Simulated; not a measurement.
## Electronic structure of BiB3O6 in real space

```
B Bi O
1.0
     7.09887    0.00000    0.00000
     0.00000    4.98098    0.00000
    -1.74810    0.00000    6.25256
B Bi O
6 2 12
Cartesian
  -0.8741 3.5315 3.1263
  2.6754 1.0410 3.1263
  0.5757 0.2789 4.3393
  4.1252 2.7694 4.3393
  1.2256 2.7694 1.9133
  4.7750 0.2789 1.9133
  0.0000 0.0000 0.0000
  3.5494 2.4905 0.0000
  1.5533 0.2042 3.4327
  5.1027 2.6947 3.4327
  0.2480 2.6947 2.8199
  3.7975 0.2042 2.8199
  0.5415 1.0261 5.4772
  4.0910 3.5166 5.4772
  1.2598 3.5166 0.7753
  4.8092 1.0261 0.7753
  2.3439 1.9177 1.9758
  5.8934 4.4082 1.9758
  -0.5426 4.4082 4.2768
  3.0068 1.9177 4.2768
```

Space group C2; not relaxed (largest force 1.1 eV/Å); computed pressure about 8 GPa in this cell.

Computed with an electronic-structure code, DFT, PAW plane waves, PBE.

The density is the valence pseudo-density of a PAW calculation; it isn't the true density close to the nuclei.

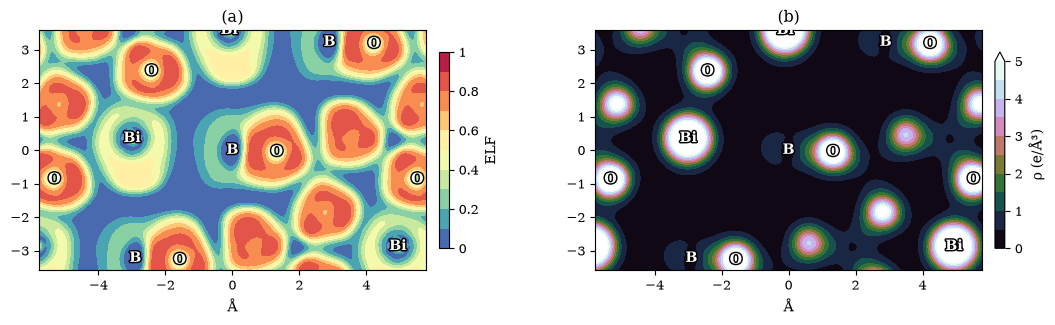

Figure 1. (a) ELF; (b) valence pseudo-density on the (111) plane of the conventional cell.

> What does the map show?

The section cuts through B, Bi and O sites. Atoms just off the plane (B, 0.3 Å away and O, 0.3 Å away) can leave unmarked features too. B–O (1.34 Å): ρ is about 2.3 e/Å³ halfway; the ELF peaks at about 0.85 between the atoms; a polar covalent bond. Bi–O (2.08 Å): ρ at the midpoint is about 0.74 e/Å³; the ELF peaks at about 0.80 in the valence shell of O, 0.6 Å from its nucleus, and drops to about 0.25 between the two atoms: no localised pair shows between them. Between the atoms the lowest density in this plane is 0.02 e/Å³. The ELF also peaks beside O, away from the bonds: lone-pair regions. The features right at Bi lie inside the PAW spheres, where the map follows smoothed inner orbitals and isn't to be read closely.

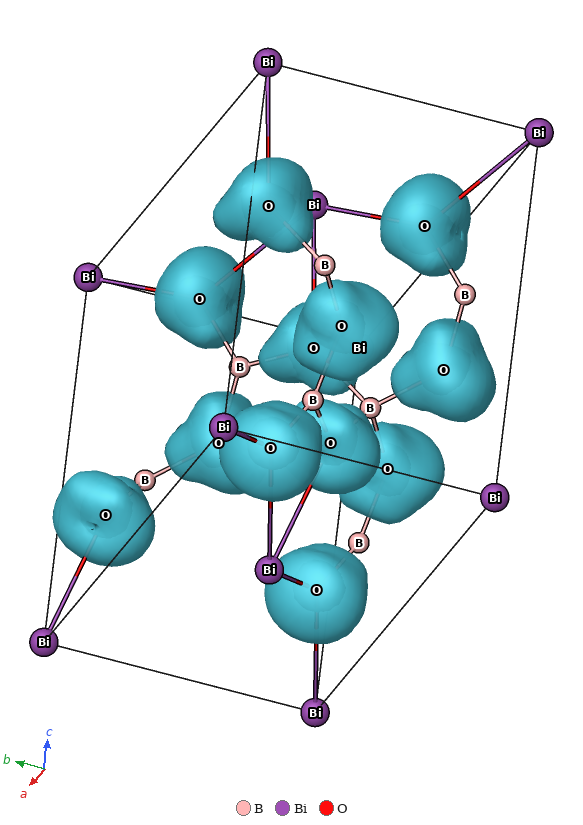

Figure 2. Isosurface of the electron localisation function at 0.75 (cyan), seen at an oblique angle. Core shells and regions of very low density are left out. Sticks mark near contacts.

> What do the ELF domains correspond to?

At this value the surface marks out twelve regions on O in which the atom's valence shell and bonds are merged, counted in one cell of 20 atoms. Any copies at cell faces, edges or corners count once.

> Which way does charge flow, and how much by Bader's partition?

Electrons move from B and Bi towards O. Bader charges: B +2.37, Bi +2.00 and O −1.59 to −1.43 e.

> Metal or insulator at this level of theory?

It is gapped, with a Kohn–Sham gap of 4.1 eV at the computed k-points, an upper bound to the gap of this method.

Time and hardware: the run behind this (10 atoms in its input) took 2 min of wall time on one thread (processor not recorded). The command was `dft run input.yaml --threads 1 --pin off --max-ram 2560MiB --backend cpu --events-out ev --progress --plain --runs-dir out`. The program was a development build.
